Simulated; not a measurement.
Run report: Al8Sb8N2O, single-point calculation (part 1 of 2)

Al8Sb8N2O (slab, 19 atoms in the cell), computed with DFT PBE+D3(BJ), scalar-relativistic, plane waves, PAW, no spin polarisation.

The structure derives from an entry of the Crystallography Open Database. It belongs to a series of runs on one base structure; here: the whole at its places in the relaxed adsorbed structure. Figures and captions count atoms from 1; the log counts them from 0 in places.

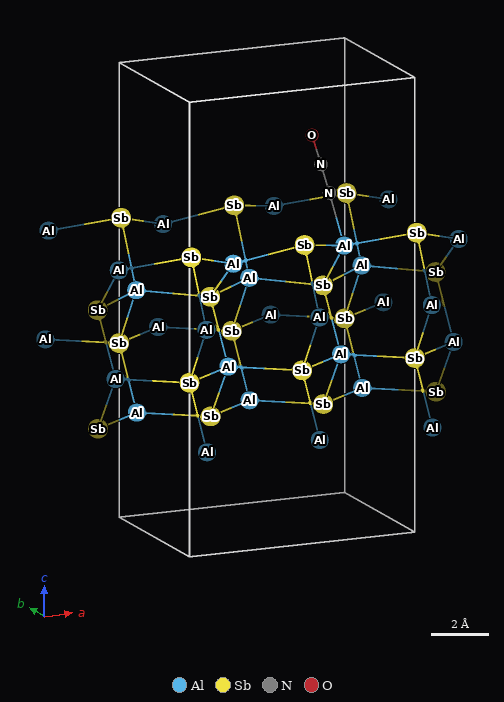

Figure 1. The structure as given in the input (ball-and-stick view of the cell of the calculation, with the vacuum cut short, seen slightly off an axis; neighbours outside the cell are drawn fainter).

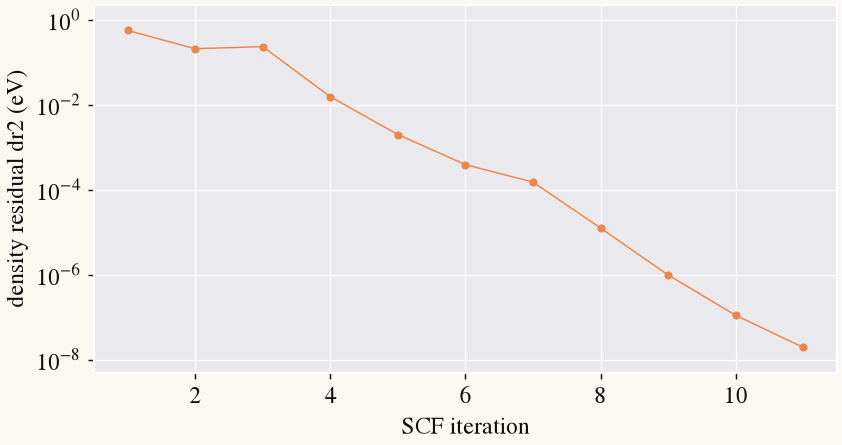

Figure 2. Convergence of the self-consistent field: density residual dr2 against the SCF iteration. The residual falls almost steadily, with no more than small rises.

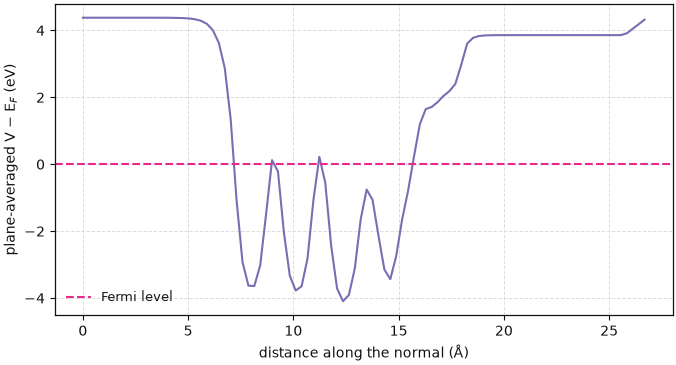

Figure 3. Plane average of the electrostatic potential energy of an electron across the cell, from the Fermi level. The vacuum level lies 3.86 eV above the Fermi level on the upper side and 4.38 eV on the lower.

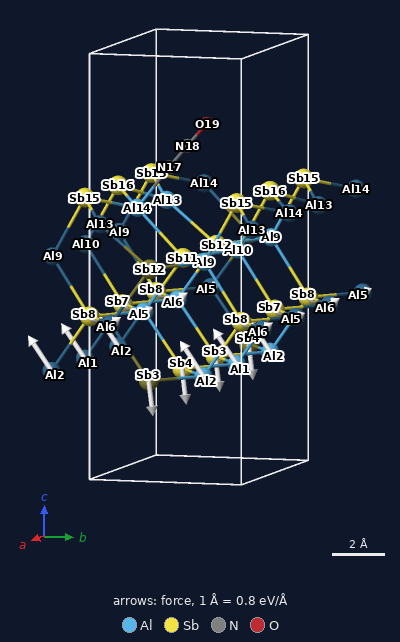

Figure 4. Forces on the atoms as white arrows (ball-and-stick view of the cell of the calculation, with the vacuum cut short, seen slightly off an axis; neighbours outside the cell are drawn fainter; atoms are numbered from 1 in the order of the input); the smallest are left out. The largest act on Al1, Al2 (1.33 eV/Å); Sb4 (1.13 eV/Å); Sb3 (1.11 eV/Å); Al6 (0.40 eV/Å). The geometry is not a stationary point of this energy.

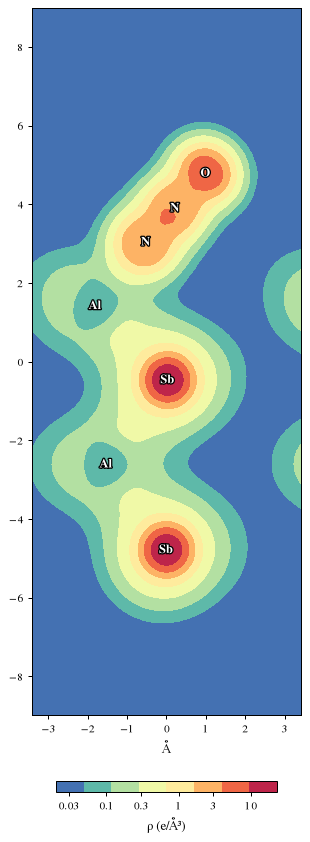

Figure 5. Valence electron density on the (100) plane of the calculation cell, a cut from vacuum to vacuum. The section cuts through Sb, Al, N and O sites. N–N (1.14 Å): the density is about 3.8 e/Å³ at the midpoint. N–O (1.18 Å): ρ is about 3.7 e/Å³ halfway. Al–N (2.06 Å): the density is about 0.39 e/Å³ at the midpoint. Al–Sb (2.64 Å): ρ is about 0.42 e/Å³ halfway. Al–Sb (2.66 Å): ρ at the midpoint is about 0.38 e/Å³. The density dies away to nearly zero in the vacuum. Core electrons are frozen (PAW), so the fields are smoothed inside the atomic spheres.

The input and output of the run follow.

Input file:
```yaml
crystal:
  lattice:
    - [8.6961437644, 0.0, 0.0]
    - [0.0, 6.149102226, 0.0]
    - [0.0, 0.0, 26.9600078233]
  atoms:
    - { symbol: Al, position: [0.5, 0.75, 0.2967358189] }
    - { symbol: Al, position: [0.0, 0.75, 0.2967358189] }
    - { symbol: Sb, position: [0.25, 0.5, 0.2967358189] }
    - { symbol: Sb, position: [0.75, 0.5, 0.2967358189] }
    - { symbol: Al, position: [0.75, 0.25, 0.3773751108] }
    - { symbol: Al, position: [0.25, 0.25, 0.3773751108] }
    - { symbol: Sb, position: [0.5, 0.0, 0.3773751108] }
    - { symbol: Sb, position: [0.0, 0.0, 0.3773751108] }
    - { symbol: Al, position: [-0.0007613346, 0.7562229724, 0.4619872815] }
    - { symbol: Al, position: [0.5007613346, 0.7562229724, 0.4619872815] }
    - { symbol: Sb, position: [0.75, 0.5055200655, 0.4568662629] }
    - { symbol: Sb, position: [0.25, 0.5065138276, 0.4581630941] }
    - { symbol: Al, position: [0.25, 0.1781326152, 0.5203743838] }
    - { symbol: Al, position: [0.75, 0.2049122206, 0.5267530589] }
    - { symbol: Sb, position: [-0.0010180016, -0.0306276943, 0.548508622] }
    - { symbol: Sb, position: [0.5010180016, -0.0306276943, 0.548508622] }
    - { symbol: "N", position: [0.75, 0.4136380825, 0.5867499132] }
    - { symbol: "N", position: [0.75, 0.5342731629, 0.6188010704] }
    - { symbol: O, position: [0.75, 0.6609840679, 0.6516700244] }
basis:
  ecutwfc: 420
kpoints:
  mp_grid: { grid: [2, 3, 1] }
hamiltonian:
  xc: pbe
  dispersion: d3bj
scf:
  occupations: { method: gaussian, width: 0.05 }
output:
  forces: true
  eigenvalues: true
  write_density: true
  volumetric_format: npy
efield:
  axis: 3
  dipole_correction: true
  ramp_width: 0.04
```

Launched with:
```bash
dft run input.yaml --threads 4 --pin off --max-ram 10240MiB --backend cpu --events-out ev --progress --plain --runs-dir out
```

What the program printed:
```
Engine: dft, aarch64-unknown-linux-gnu
Pseudopotentials: kind: paw
Pseudopotential: Al, paw, valence charge 3, recommended cutoff 420 eV (normal), Al.paw
Pseudopotential: Sb, paw, valence charge 15, recommended cutoff 420 eV (normal), Sb.paw
Pseudopotential: N, paw, valence charge 5, recommended cutoff 420 eV (normal), N.paw
Pseudopotential: O, paw, valence charge 6, recommended cutoff 420 eV (normal), O.paw
Functional definition: PBE
  parameter kappa = 0.804
  parameter beta = 0.06672455060314922
  exchange = pbe_x(kappa = kappa, mu = beta*pi^2/3)
  correlation = pbe_c(beta = beta)
Crystal: 19 atoms, lattice volume = 1441.645 Å³
Basis set: ecut = 420 eV, 28247 PW (Γ), exchange–correlation on 120×90×384 points (8 copies of the dense FFT grid, shifted against one another)
Bands: 99, of which v1, the nominal top of the filled ones, is band 80 counted from 1 (79 counted from 0)
Symmetry: 2 space group operations
Space group: Pm (ITA 6), of the structure as read, at distance tolerance 1.1e-4 Å
k-points: 4 of 6 (time reversal used)
Non-local potential: Al, projectors of the file, l = 0: 2, l = 1: 2, l = 2: 1
Non-local potential: Sb, projectors of the file, l = 0: 2, l = 1: 2, l = 2: 2, l = 3: 2
Non-local potential: N, projectors of the file, l = 0: 2, l = 1: 2, l = 2: 1
Non-local potential: O, projectors of the file, l = 0: 2, l = 1: 2, l = 2: 1
PAW form: soft (Blöchl's): semilocal exchange-correlation on the pseudo side does not see the compensation charge
PAW one-centre angular grid: Al, 110 points (default); XC on 64 Gauss nodes
PAW one-centre angular grid: Sb, 590 points (default); XC on 64 Gauss nodes
PAW one-centre angular grid: N, 110 points (default); XC on 64 Gauss nodes
PAW one-centre angular grid: O, 110 points (default); XC on 64 Gauss nodes
Initial density: superposition of atomic densities (neutral atoms: chi_scale 0, normalization atom), corrected by the library's trained network
Initial wavefunctions: pseudopotential atomic-orbital guess
Functional: x = pbe(κ = 0.804, μ = 0.2195149727645171), c = pbe(β = 0.06672455060314922)
```

Timing: the PBE+D3(BJ) single point behind this (19 atoms in its input) took 27 s (wall time) on 4 threads of Arm Neoverse V1, with a peak memory of 2.5 GiB. The host was shared with other jobs. The program was a development build.
